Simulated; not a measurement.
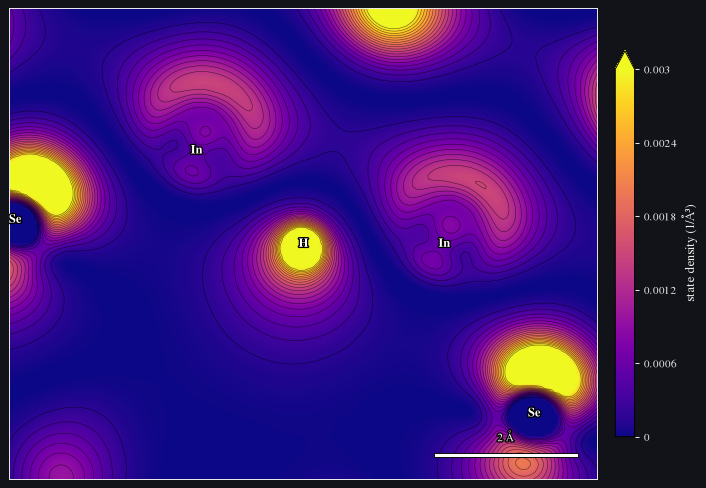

*H on a selenium site in InSe (64-site supercell, relaxed). Density of the Kohn–Sham states between −1.03 and −0.95 eV from the Fermi level (set midway between the highest filled and lowest empty level), scaled to one electron: a map on a plane through the defect site (centre) and two of its neighbours; periodic copies of the defect may show near the edges.*

Host space group C2/m; k mesh 1×1×1 (Γ alone, too coarse to place levels well against the band edges), Gaussian smearing of 0.05 eV; spin-polarised. The whole host distorts in the relaxation (its database cell isn't a minimum at this level), so more than the defect changes. The H atom has relaxed 1.1 Å away from where it was put; distances are from its end position. The defect started at one place with small seeded moments; other sites and spin states weren't tried.

These are results of DFT PBE, scalar-relativistic, plane waves, PAW, not measurements.

In a PAW calculation such maps are meaningful between the atoms, not at the nuclei.

> Describe this state.

The summed density of these states is spread over much of the cell: under 10 % lies on the four atoms within 2.9 Å of the site, out of 64. Shares are sums over atomic cells sized by the Bader volumes. Projected on a minimal set of atomic orbitals, a measure other than the cells, its character is Se 4p (65 %) and In 5p (30 %). The window holds 2 spin-orbitals, filled. The perfect supercell's gap on this k mesh is 1.4 eV (semilocal functionals narrow gaps, and a coarse mesh can miss the band edges).

Run times: 4 timed runs behind this (inputs of 64 atoms) needed 14 s to 5.1 min of wall time each, on 8 threads of Arm Neoverse V2. Launch command: `dft run input.yaml --threads 8 --pin off --max-ram 16384MiB --backend cpu --events-out ev --progress --plain --runs-dir out`. The machines were shared, and the program was a development build.
